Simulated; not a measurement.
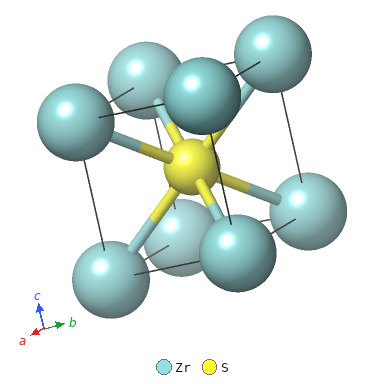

System: ZrS, space group Fm-3m (No. 225). The picture shows the cell.

The given structure:
```yaml
crystal:
  lattice:
    - [0.00000, 2.58308, 2.58308]
    - [2.58308, 0.00000, 2.58308]
    - [2.58308, 2.58308, 0.00000]
  atoms:
    - { symbol: Zr, position: [0.00000, 0.00000, 0.00000] }
    - { symbol: S, position: [0.50000, 0.50000, 0.50000] }
```

Computed with an electronic-structure code: biaxial strain in the xy plane and strain along z of a crystal, fractional coordinates fixed, by plane-wave density functional theory with PAW datasets, free energies less that of the undisturbed cell. Level: PBEsol, no spin polarisation.

- wave cutoff: 420 eV
- k mesh: 20×20×20
- occupations: Gaussian
- smearing width: 0.15 eV
- k shift: (0, 0, 0) (mesh steps)
- start: relaxed

Predict the map of the energy change over strain zz and strain xx = yy. The grid: strain zz −0.03, −0.015, 0, 0.015, 0.03 ; strain xx = yy −0.03, −0.015, 0, 0.015, 0.03.

At the origin the energy is lower than all eight neighbouring grid points, so a minimum lies at or close to the given structure. The energy change is least, 0.00 meV/atom, at strain zz of 0 and strain xx = yy of 0, and largest, 71.32 meV/atom, at strain zz of −0.03 and strain xx = yy of −0.03. Near the origin the softest direction lies along strain zz, turned by about 11° so that strain xx = yy takes the opposite sign; the curvature across the valley is 2.4 times that along it.

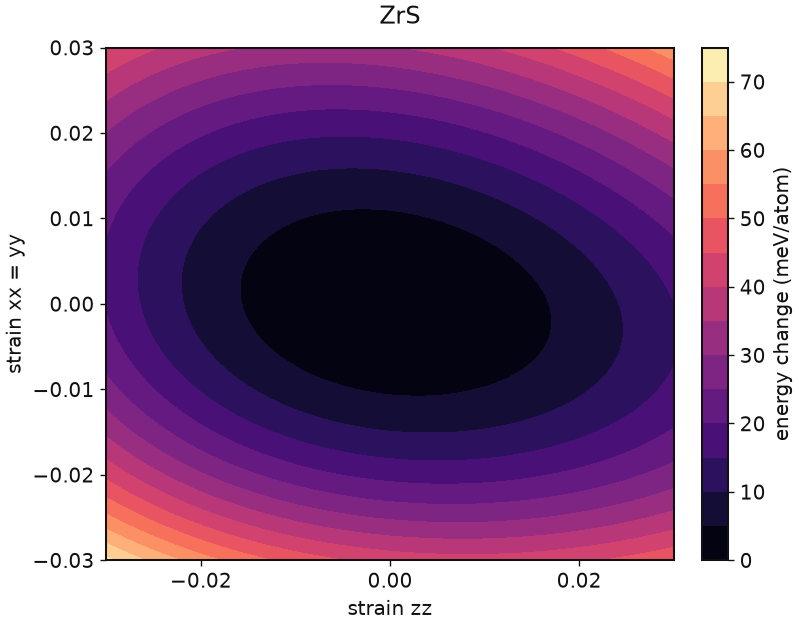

Cost: 25 of the runs behind this (PBEsol single point; inputs of 2 atoms) took 4.2 to 13 s of wall time each (median 10 s), on 1 to 2 threads of Intel Xeon 6975P-C (Granite Rapids) or Intel Xeon at 2.7 GHz. Launch command of the longest: `dft run input.yaml --threads 2 --pin off --max-ram 5120MiB --backend cpu --events-out ev --progress --plain --runs-dir out`. The hosts were shared with other jobs. The program was a development build.
